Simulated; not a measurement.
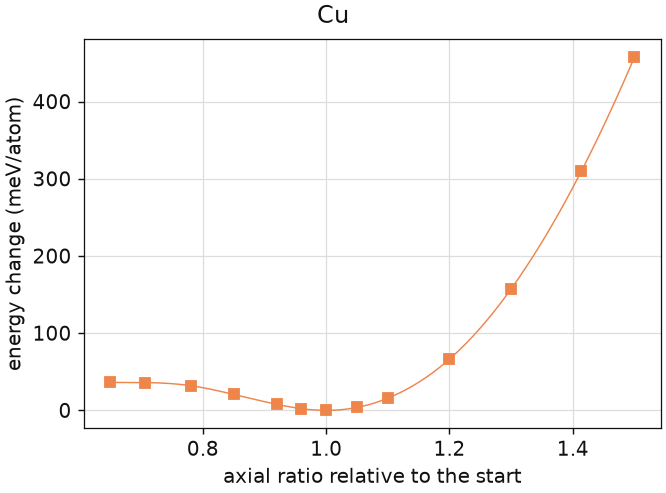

Plotted: energy change against relative axial ratio for Cu, space group Fm-3m (No. 225).

Structure:
```xyz
1
Lattice="0.0000 1.8075 1.8075 1.8075 0.0000 1.8075 1.8075 1.8075 0.0000" Properties=species:S:1:pos:R:3 pbc="T T T"
Cu    0.0000    0.0000    0.0000
```

Computed with an electronic-structure code: deformation of a crystal at fixed volume, lengths along the axis scaled against those across it, fractional coordinates fixed, by plane-wave density functional theory with PAW datasets, free energies less that of the undisturbed cell, pressure positive in compression; scalar-relativistic. Level: r2SCAN, no spin polarisation.

| setting | value |
| --- | --- |
| wave cutoff | 500 eV |
| k mesh | 24×24×24 |
| occupations | Gaussian |
| smearing width | 0.15 eV |
| k shift | (0, 0, 0) (mesh steps) |
| start | as given |
| path | tetragonal |
| axis direction | (0, 0, 1) (Cartesian unit vector) |

From this curve and the settings, what does the calculation give for the pressure at the same points?

The pressure goes from −4.1 GPa at relative axial ratio 0.650 to 11.7 GPa at 1.500, not monotonically, with a low of −4.8 GPa at 1.000, and changes sign near 1.29.

```csv
axial ratio relative to the start,pressure (GPa)
0.650,-4.1
0.707,-4.3
0.780,-4.3
0.850,-4.4
0.920,-4.6
0.960,-4.7
1.000,-4.8
1.050,-4.7
1.100,-4.4
1.200,-2.8
1.300,0.4
1.414,6.1
1.500,11.7
```

Limits of the calculation: reference crystal is not relaxed.

Run times: 12 of the runs behind this (r2SCAN single point) took 38 to 58 s of wall time each (median 43 s), on one thread of Intel Xeon at 2.5 GHz (Skylake/Cascade Lake). Launch command: `dft run input.yaml --threads 1 --pin off --max-ram 2560MiB --backend cpu --events-out ev --progress --plain --runs-dir out`. The hosts were shared, and the program was a development build.
